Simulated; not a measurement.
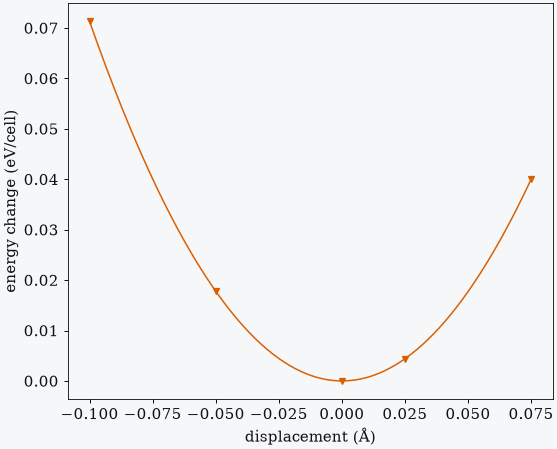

The figure shows the energy change against displacement.

Calculation: all atoms of one element of a crystal moved along a line, all else fixed, by plane-wave density functional theory with PAW datasets, free energies less that of the undisturbed cell, pressure positive in compression; scalar-relativistic. Level: PBE, no spin polarisation.

For which of these solids was it computed?
A. TiTe₂, P-3m1 (No. 164), 26.8 Å³/atom, moved element Ti, direction [0.0, -0.78732, 0.61655]
B. MgS, Fm-3m (No. 225), 17.6 Å³/atom, moved element S, direction [0.0, 0.0, -1.0]
C. Ti₃Al, P6_3/mmc (No. 194), 16.7 Å³/atom, moved element Ti, direction [0.57735, 0.57735, 0.57735]

Answer. C, Ti₃Al: energy change from 0.0000 eV/cell to 0.0713 eV/cell. The others give: MgS, energy change from 0.0000 eV/cell to 0.0628 eV/cell; TiTe₂, energy change from 0.0000 eV/cell to 0.0334 eV/cell.

For MgS, limits of the calculation: reference crystal is not relaxed.

For TiTe₂, limits of the calculation: reference crystal is not relaxed.

Cost: 23 of the runs behind this (PBE single point; inputs of 2 to 8 atoms) needed 1 s to 1.8 min of wall time each (median 27 s), on 1 to 2 threads of various AMD EPYC, Arm Neoverse and Intel Xeon processors. The hosts were shared, and the program was a development build.
